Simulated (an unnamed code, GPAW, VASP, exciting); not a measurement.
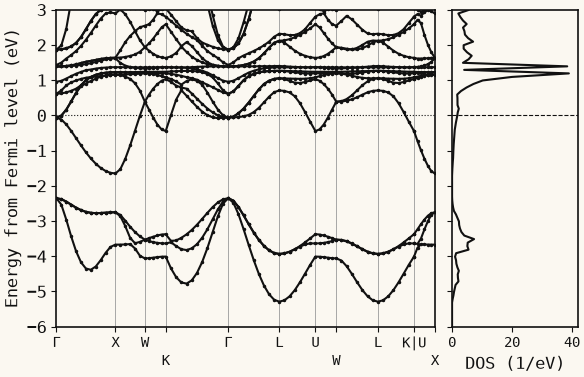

Band structure and density of states. Energies are counted from the Fermi level.

Q: Which system does the plot belong to?
A. rocksalt LaTe, space group Fm-3m, 2 atoms in the primitive cell (cubic a = 6.436 Å); LDA
B. MnAlGe, space group P4/nmm (No. 129), 6 atoms in the cell (a = 3.914 Å, c = 5.933 Å (tetragonal axes)); LDA
C. wurtzite CdS, space group P6_3mc (No. 186), 4 atoms in the cell (a = 4.150 Å, c = 6.737 Å (hexagonal axes)); PBEsol
D. rocksalt NaF, space group Fm-3m, 2 atoms in the primitive cell (cubic a = 4.628 Å); LDA

A: A. A metal: bands cross the Fermi level along this path. Bands cross the Fermi level on Γ–X, X–W, W–K, K–Γ, Γ–L, L–U, U–W and L–K, and not on W–L and U–X. At X the nearest levels lie 1.65 eV below and 1.15 eV above the Fermi level. A face-centred cubic lattice: the path Γ–X–W–K–Γ–L–U–W–L–K|U–X runs through the special points of its Brillouin zone.

exciting; LDA, all-electron LAPW+lo, shipped species files, valence relativity iora*, no spin polarisation, no spin-orbit coupling, 7×7×7 k mesh, Fermi-Dirac smearing of 0.05 eV.

Spin-orbit coupling is left out, which matters for La and Te. Bands are joined in order of energy, so crossings between the computed points show as kinks or gaps.

One program was a development build of the unnamed code.
